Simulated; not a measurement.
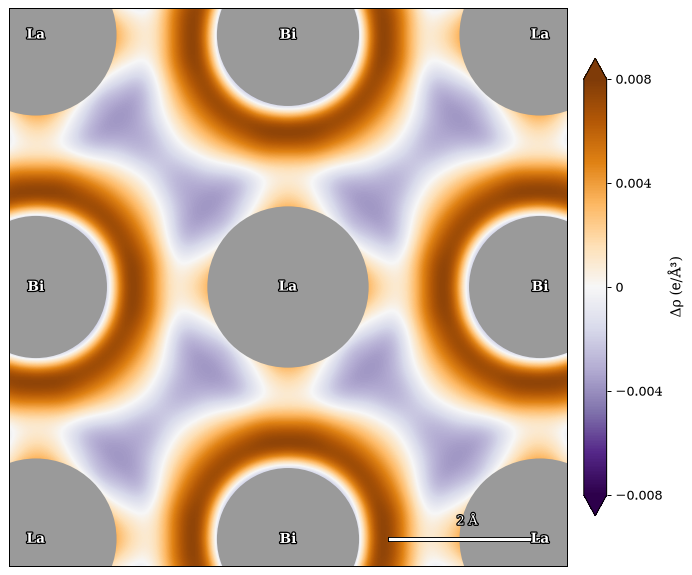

LaBi: difference of two self-consistent densities at the same geometry, ρ(r2SCAN) − ρ(PBE), on the (001) plane of the conventional cell. Grey discs cover the cores, where the PAW densities can't be compared. Cores are masked to 1.0 Å (La) and 0.9 Å (Bi).

Space group Fm-3m. Spin-orbit coupling, left out here, splits and shifts the levels of such heavy elements, by tenths of an eV up to several eV.

Both runs: unnamed code, scalar-relativistic, plane waves and PAW, same cutoff, k-points and PAW files (made with PBE).

```
CELL_PARAMETERS angstrom
6.56500 0.00000 0.00000
0.00000 6.56500 0.00000
0.00000 0.00000 6.56500
ATOMIC_POSITIONS crystal
La 0.00000 0.00000 0.00000
La 0.50000 0.50000 0.00000
La 0.50000 0.00000 0.50000
La 0.00000 0.50000 0.50000
Bi 0.50000 0.00000 0.00000
Bi 0.00000 0.50000 0.00000
Bi 0.00000 0.00000 0.50000
Bi 0.50000 0.50000 0.50000
```

Q: What differs between the two levels of theory?

A: Against PBE, and outside the masked cores, the largest gain, 0.007 e/Å³, lies 1.3 Å from a bismuth nucleus, and the largest loss, 0.004 e/Å³, lies 1.5 Å from a lanthanum nucleus. Bader charges are La +1.41 and Bi −1.41 e with PBE and La +1.54 and Bi −1.54 e with r2SCAN. Among metals such charges hang on how the charge between the atoms is shared out. At this volume the pressure is 2 GPa with PBE and 2 GPa with r2SCAN.

Run times: 17 s (r2SCAN) and 12 s (base cell), on 1 thread of Arm Neoverse V1 (shared host).
